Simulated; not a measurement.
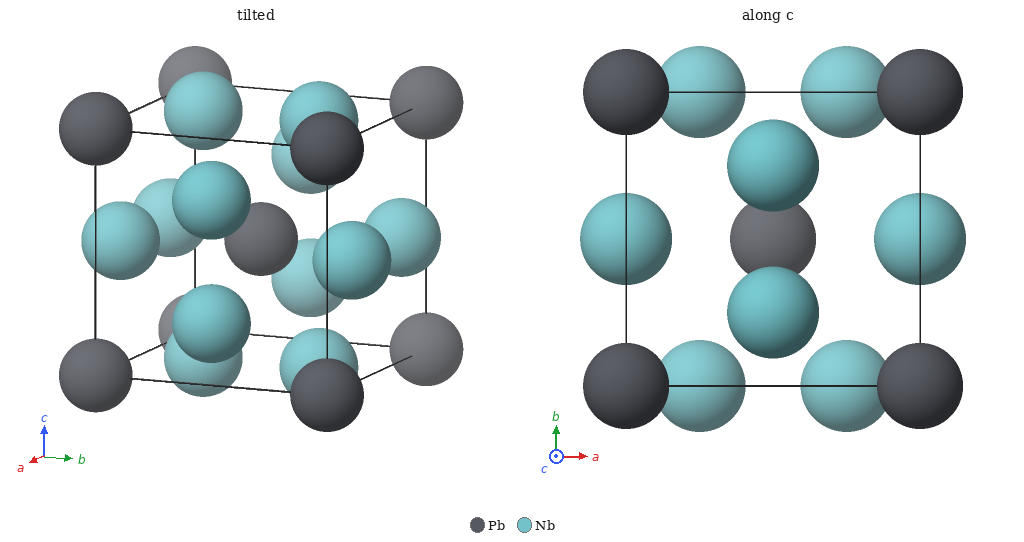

Spheres-only representation of a periodic structure, projected slightly off an axis and along the c axis. The lines enclose the conventional unit cell; boundary atoms appear with their images.

Cell dimensions are a = 5.38 Å, b = 5.38 Å, c = 5.38 Å, α = 90.00°, β = 90.00°, γ = 90.00°.

The composition is Nb$_{3}$Pb.

Question: Give the space group.

Answer: Pm-3n (No. 223), with Pb on 2a and Nb on 6c.

Question: What is the name of this structure type?

Answer: Cr₃Si (A15) type.

Provenance: a structure as deposited in the Crystallography Open Database, scaled to 103.4 % of the listed volume; not relaxed. It was run through an electronic-structure code as a DFT input.

The run behind this (8 atoms in its input) took 93 s (wall time) on one thread (processor not recorded). The program was a development build.
